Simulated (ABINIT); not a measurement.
System: LaN, space group P4/nmm, 4 atoms in the cell.

```
La N
1.0
     4.45848    0.00000    0.00000
     0.00000    4.45848    0.00000
     0.00000    0.00000    3.75611
La N
2 2
Direct
  0.00000 0.50000 0.73851
  0.50000 0.00000 0.26149
  0.00000 0.00000 0.00000
  0.50000 0.50000 0.00000
```

ABINIT; r2SCAN, JTH PAW PBE v2.0, no spin polarisation, no spin-orbit coupling, 5×5×6 k mesh, 844 eV cutoff, Fermi-Dirac smearing of 0.05 eV.

What does the calculation give for the electronic structure? The path is Γ–X–M–Γ–Z–R–A–Z.

The bands leave a gap. The gap along this path is 1.94 eV and indirect, from the valence-band top between M and Γ to the conduction-band bottom at Γ; the smallest direct gap is 2.25 eV, at Γ. At M the lowest conduction band lies only 0.10 eV higher. The top valence band spans 1.4 eV and the lowest conduction band 1.7 eV. The direct gaps are 2.63 eV at M, 4.32 eV at A and 3.21 eV at X.

The PAW data sets were made with another functional. Spin-orbit coupling is left out, which matters for La. Semilocal functionals put the empty 4f levels of La too low. LDA, GGA and most meta-GGA functionals understate gaps. The usual form of LaN is rocksalt.

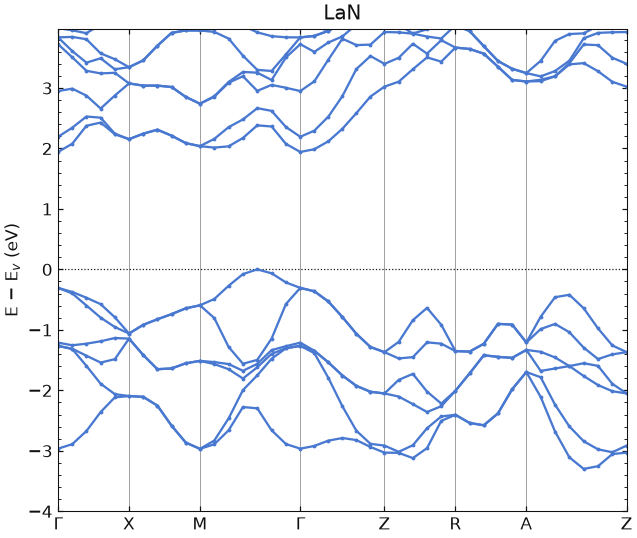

Band structure. Energies are counted from the top of the valence band. The path runs straight from each named point to the next. The path has few k points, so lines between them are rough.

The r2SCAN band structure behind this (4 atoms in its input) took 12 min of wall time on one thread of Arm Neoverse V2. Command: `abinit run.abi > log 2>&1`. The host was shared with other jobs.
